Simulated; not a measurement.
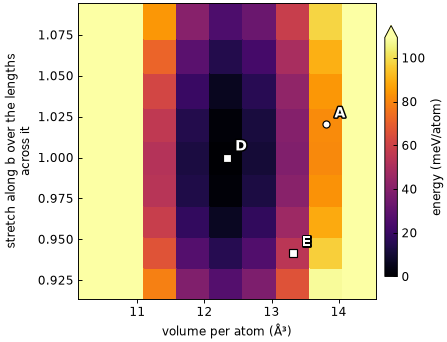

SnO2 (Pbcn, No. 60; 12 atoms in the cell). The energy is mapped over volume and the cell's shape. Coordinates scanned: (1) volume per atom; (2) stretch along b over the lengths across it, relative to the relaxed cell. Nothing is relaxed (fractional coordinates fixed). Grid: 9 × 9 points. Points are written as (first, second). Energies are in meV/atom, from the lowest grid point. The band gap closes in part of the range. These are results of DFT PBE, scalar-relativistic, plane waves, PAW, not measurements. Settings: cutoff 520 eV, k-mesh 6×6×6, gaussian smearing 0.05 eV, no spin polarisation.

The picture shows one coloured cell a grid point, one colour for all values above the top of the scale, lettered points.

**Is E the lowest point of the computed grid?**

No. E lies 55 meV/atom above the lowest grid point, which is at (12.33 Å³, 1.000).

**What kind of point is each of A, D, E: minimum, saddle, maximum or slope?**

A: on a slope; D: minimum; E: on a slope. (In these two coordinates alone; a stationary point may lie a little off the grid point.)

PAW datasets: the set soft_1.

A run of the calculation behind this (12 atoms in its input) took 13 min (wall time) on 4 threads of Intel Xeon Platinum 8488C (Sapphire Rapids). The command was `dft run input.yaml --threads 4 --pin off --max-ram 8192MiB --backend cpu --events-out ev --progress --plain --runs-dir out`. The host was shared, and the program was a development build.
